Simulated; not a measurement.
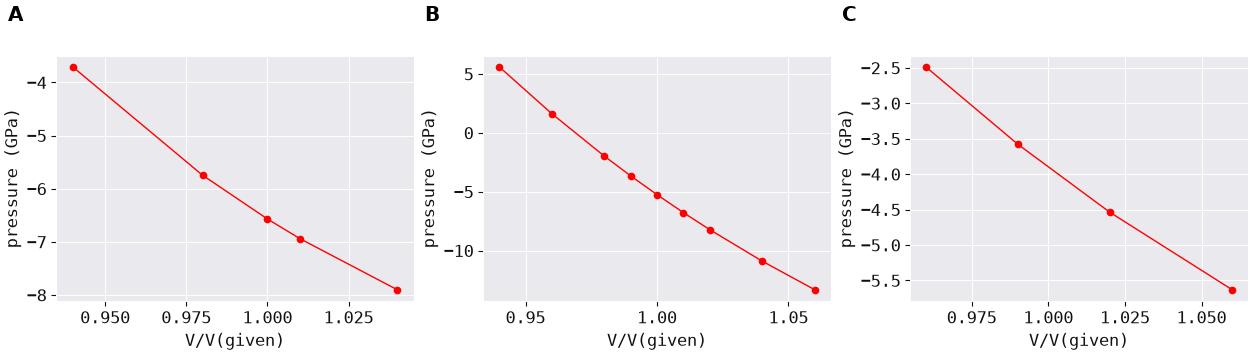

Each panel shows the pressure against V/V(given) for one of these solids: BP, F-43m (No. 216), 11.7 Å³/atom; CuCl, F-43m (No. 216), 19.9 Å³/atom; Y, P6_3/mmc (No. 194), 33.2 Å³/atom.

Computed with an electronic-structure code: periodic Kohn-Sham DFT of a crystal at fixed atoms, scaled to the stated factor times the given cell; pressure positive in compression, energy less spherical unpolarised free atoms. Level: LDA.

Q: Which panel belongs to which solid?

A: A is CuCl (pressure from −7.902 GPa to −3.706 GPa); B is BP (pressure from −13.3 GPa to 5.6 GPa); C is Y (pressure from −5.631 GPa to −2.486 GPa).

For CuCl, limits of the calculation: small gap, it may come from the mesh; the volumes run don't bracket the minimum of the energy, so any equilibrium value is extrapolated.

For Y, limits of the calculation: PAW files made with PBE; no gap: field gradients move with the k mesh; the volumes run don't bracket the minimum of the energy, so any equilibrium value is extrapolated; the atomic fractions, and in a volume scan the shape, are frozen while scaling, which makes layered, chain and framework solids too stiff.

Cost: 18 timed runs behind this (inputs of 2 atoms) needed 3.4 to 23 s of wall time each (median 8.3 s), on one thread of Arm Neoverse V1 or Arm Neoverse V2. Launch command: `dft run input.yaml --threads 1 --pin off --max-ram 3072MiB --backend cpu --events-out ev --progress --plain --runs-dir out`. The hosts were shared, so the times are rough. The program was a development build.
